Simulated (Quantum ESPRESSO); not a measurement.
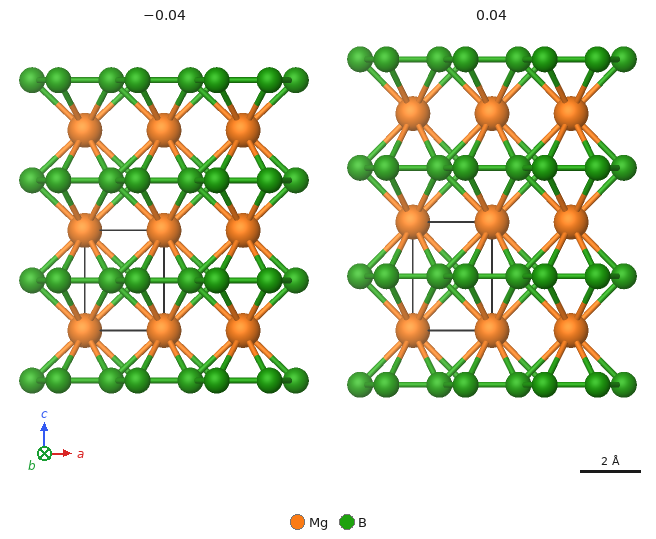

Crystalline MgB2 (set up in P6/mmm), held at several strains, with the atoms relaxed (per unit of the tabulated number the cell is strained by 1.0 along c). The picture shows the first and the last member. Style: ball-and-stick. Shown: the cell of the calculation, repeated 2 × 1 × 2 with one cell outlined, along the b axis.

Computed with Quantum ESPRESSO 7.5: PBE, SSSP 1.3 efficiency PBE. Settings: plane-wave cutoff 748.3 eV; k-point mesh 10 × 10 × 8; occupations fermi-dirac; smearing width 0.05 eV; no spin polarisation.

| strain | energy (meV/atom) |
| --- | --- |
| −0.04 | 9.62 |
| −0.02 | ? |
| −0.01 | −0.11 |
| 0 | 0.00 |
| 0.01 | 1.50 |
| 0.02 | 4.33 |
| 0.04 | 14.01 |

Estimate the missing row from the others, and compare with the calculation.

Answer. A parabola through three neighbouring rows (−0.04, −0.01, 0) gives, with Lagrange weights, (0.1667)(9.62) + (1.3333)(−0.11) + (−0.5000)(0.00) = 1.46 meV/atom. The calculation gives 1.33 meV/atom. The estimate is 0.13 meV/atom too high. From the first member to the last: B–Mg 2.456 → 2.555 Å.

The whole series:

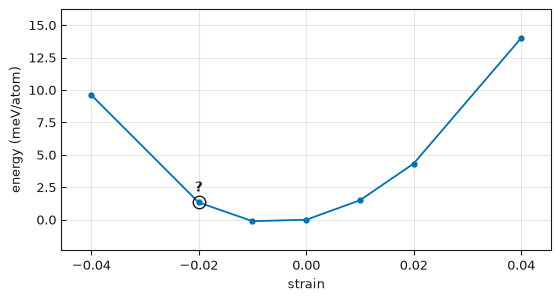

Whether another phase lies lower wasn't checked.

Cost: 7 timed runs behind this (PBE relaxation; inputs of 3 atoms) took 9.1 to 10 s of wall time each (median 9.2 s), on one thread of Arm Neoverse V2. Launch command: `OMP_NUM_THREADS=1 pw.x -in pw.in > pw.out`. The hosts were shared with other jobs, which can slow a run.
